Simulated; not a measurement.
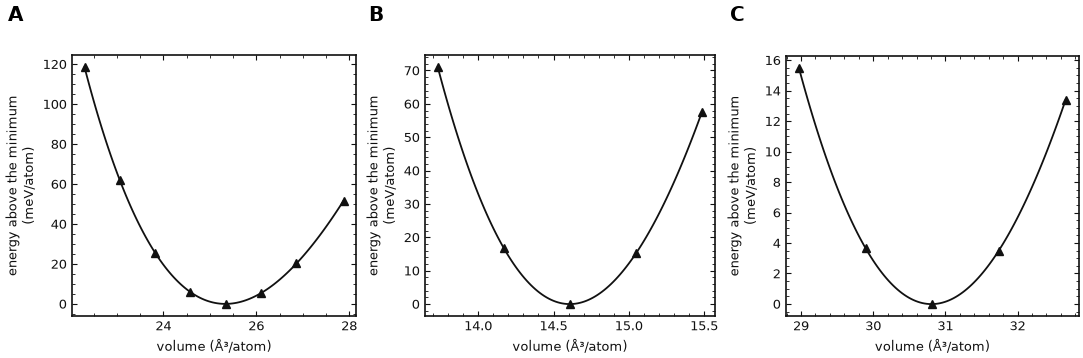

Each panel shows the energy above the minimum against volume for one of these solids: Re, Fm-3m (No. 225); Te₂Au, P-3m1 (No. 164); Y, Fm-3m (No. 225).

How it was computed, with an electronic-structure code: third-order Birch-Murnaghan fit to density functional energies at scaled volumes of the given relaxed cell, shape and atoms relaxed at each volume; energies count from the fitted minimum; plane waves with PAW datasets, Γ-centred k mesh. Level: PBEsol, no spin polarisation.

Which panel belongs to which solid?

A is Te₂Au (energy above the minimum from −0.1 meV/atom to 118.4 meV/atom, V0 25.33 Å³/atom, B0 79.5 GPa); B is Re (energy above the minimum from 0.0 meV/atom to 70.9 meV/atom, V0 14.61 Å³/atom, B0 388 GPa); C is Y (energy above the minimum from 0.0 meV/atom to 15.5 meV/atom, V0 30.81 Å³/atom, B0 41.6 GPa).

Timing: 18 of the runs behind this needed 1.5 s to 2.3 min of wall time each (median 13 s), on one thread of various AMD EPYC, Arm Neoverse and Intel Xeon processors. The hosts were shared with other jobs. The program was a development build.
